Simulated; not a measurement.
System: Be₃N₂, space group R3m (No. 160).

Structure:
```
Be N
1.0
     1.42612    0.82337    4.89002
    -1.42612    0.82337    4.89002
     0.00000   -1.64674    4.89002
Be N
3 2
Direct
  0.85918 0.85918 0.85918
  0.31751 0.31751 0.31751
  0.08891 0.08891 0.08891
  0.20410 0.20410 0.20410
  0.70840 0.70840 0.70840
```

Calculation: infrared-active and silent optical phonons at the zone centre of an insulator with atoms at rest in the given cell, intensity summed over the level, zero macroscopic field, imaginary frequencies are negative; PAW. Level: PBEsol, no spin polarisation.

- wave cutoff: 420 eV
- k mesh: 9×9×9
- occupations: fixed
- volume relative to the relaxed cell: 1.02

Predict the infrared spectrum of the zone-centre phonons.

The strongest infrared line is at 452.0 cm⁻¹, followed by 574.4 (96 % of it), 915.5 (96 % of it) and 816.6 (67 % of it).

```json
{"frequency (cm⁻¹)": "351.3", "degeneracy": "2", "infrared ((D/Å)²/amu)": "0.032"}
{"frequency (cm⁻¹)": "394.0", "degeneracy": "1", "infrared ((D/Å)²/amu)": "16.8"}
{"frequency (cm⁻¹)": "452.0", "degeneracy": "2", "infrared ((D/Å)²/amu)": "29.7"}
{"frequency (cm⁻¹)": "574.4", "degeneracy": "2", "infrared ((D/Å)²/amu)": "28.6"}
{"frequency (cm⁻¹)": "689.1", "degeneracy": "1", "infrared ((D/Å)²/amu)": "12.1"}
{"frequency (cm⁻¹)": "816.6", "degeneracy": "1", "infrared ((D/Å)²/amu)": "20"}
{"frequency (cm⁻¹)": "908.3", "degeneracy": "1", "infrared ((D/Å)²/amu)": "0.58"}
{"frequency (cm⁻¹)": "915.5", "degeneracy": "2", "infrared ((D/Å)²/amu)": "28.5"}
```

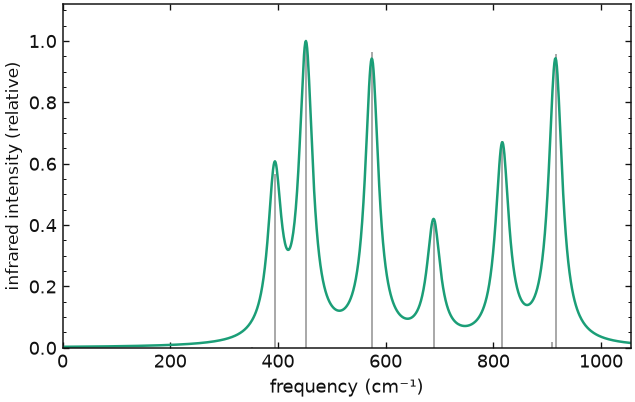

Lines are broadened by Lorentzians of 30 cm⁻¹ full width; the spectrum is scaled to its strongest line. These are zero-field (TO) frequencies; inactive modes don't show.

Caveats: odd k mesh can miss points on the zone edge.

The PBEsol phonon run behind this needed 2.9 min of wall time on one thread (processor not recorded). The program was a development build.
